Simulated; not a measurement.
System: PbS.

The calculation's input:

```
crystal:
  lattice:
    - [11.29827708, 0.0, 0.0]
    - [0.0, 3.00437503, 3.00618079]
    - [0.0, -3.00437503, 3.00618079]
  atoms:
    - { symbol: Pb, position: [0.6245814, 0.25663803, 0.75663803] }
    - { symbol: Pb, position: [0.3754186, 0.75663803, 0.25663803] }
    - { symbol: S, position: [0.61367525, 0.76436197, 0.26436197] }
    - { symbol: S, position: [0.38632475, 0.26436197, 0.76436197] }
basis:
  ecutwfc: 420
kpoints:
  mp_grid: { grid: [4, 8, 8] }
hamiltonian:
  xc: pbe
  dispersion: d3bj
scf:
  occupations: { method: gaussian, width: 0.05 }
output:
  forces: true
  stress: true
  eigenvalues: true
  write_density: true
  write_potential: true
  elf: true
  volumetric_format: npy
```

Run with:

```sh
dft run input.yaml --threads 1 --pin off --max-ram 1228MiB --backend cpu --events-out ev --progress --plain --runs-dir out
```

Below, planes, directions and counts refer to the conventional cell (a = 11.30 Å, b = 6.01 Å, c = 6.01 Å, α = 90.00°, β = 90.00°, γ = 90.00°).

Space group Aem2; a structure from a database of computed crystals, not necessarily the ambient phase.

Theory: DFT PBE+D3(BJ), scalar-relativistic, plane waves, PAW.

What can the converged valence pseudo-density and electron localisation function tell about the bonding?

Pb–S (2.69 Å): ρ at the midpoint is about 0.37 e/Å³; the ELF peaks at about 0.85 in the valence shell of S, 0.8 Å from its nucleus, and drops to about 0.25 between the two atoms.
Pb–S (3.01 Å): the density is about 0.21 e/Å³ at the midpoint; the ELF peaks at about 0.85 in the valence shell of S, 0.8 Å from its nucleus, and drops to about 0.20 between the two atoms.

Metal or insulator at this level of theory?

It is gapped, with a Kohn–Sham gap of 1.9 eV on the k-point mesh, an upper bound to the gap of this method.

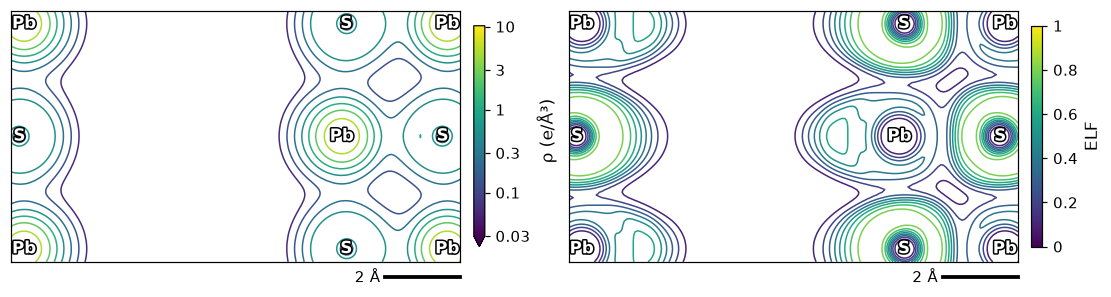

Computed valence pseudo-density and electron localisation function on the (001) plane of the conventional cell, in this order. 

Core electrons are frozen (PAW), and the valence fields are smoothed inside the atomic spheres.

Timing: the PBE+D3(BJ) single point behind this (4 atoms in its input) took 12 s on one thread (processor not recorded). The program was a development build.
